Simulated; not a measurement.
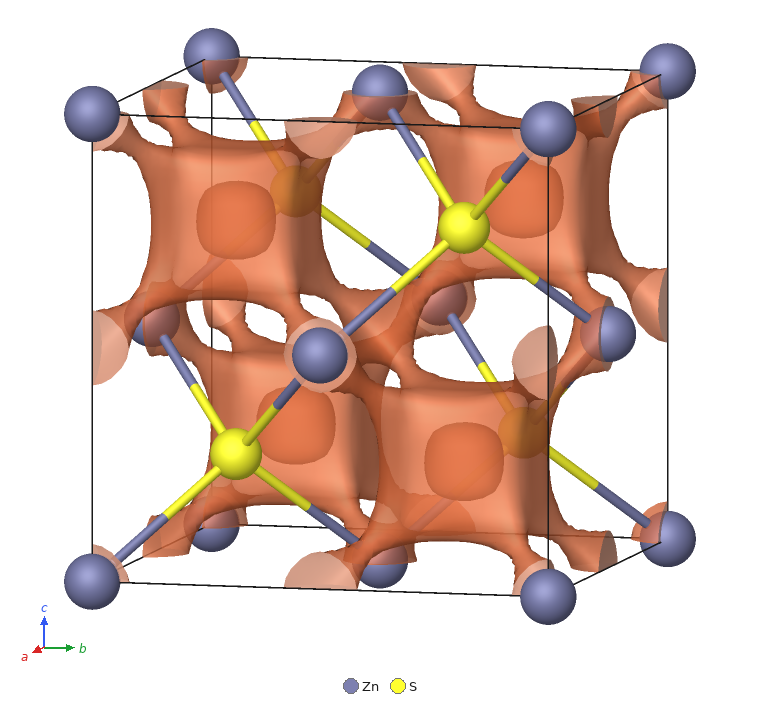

Bond-valence mismatch map for Zn2+ in ZnS in space group F-43m: the orange surface encloses the points where |V − 2| < 0.5 v.u. (1×1×1 cells, view slightly off an axis). Pale faces close the region where the drawn box cuts it.

At each point the valence sum V of a Zn2+ ion is computed from the anions within 5 Å (s = exp((R0 − d)/b), R0 fitted to published crystal structures with b = 0.37 Å; R0: Zn2+–S 2.088 Å). The other Zn2+ ions are ignored. This is an empirical screen for pathways, not an energy calculation.

The cell is taken from a calculation's input that goes back to an entry of the Crystallography Open Database (an earlier step may have relaxed or displaced it).

Space group F-43m (No. 216). a = 5.357 Å, b = 5.357 Å, c = 5.357 Å, α = 90.00°, β = 90.00°, γ = 90.00°
| atom | site | symmetry | x | y | z |
| --- | --- | --- | --- | --- | --- |
| Zn | 4a | -43m | 0.0000 | 0.0000 | 0.0000 |
| S | 4d | -43m | 0.2500 | 0.2500 | 0.7500 |

How are the low-mismatch regions connected (counting the regions that come within 0.6 Å of a Zn site)?

The regions form a three-dimensional network.

At which mismatch do paths open?

From a mismatch of about 0.40 v.u. the regions form a three-dimensional network. These are grid estimates, good to about 0.1 v.u.

What is the valence sum at the Zn sites themselves?

2.16 v.u., against the formal 2.

Time and hardware: the PBEsol single point behind this (4 atoms in its input) needed 31 s on 2 threads of Arm Neoverse V1, with a peak memory of 0.68 GiB. Command: `dft run input.yaml --threads 2 --pin off --max-ram 5120MiB --backend cpu --events-out ev --progress --plain --runs-dir out`. The host was shared, and the program was a development build.
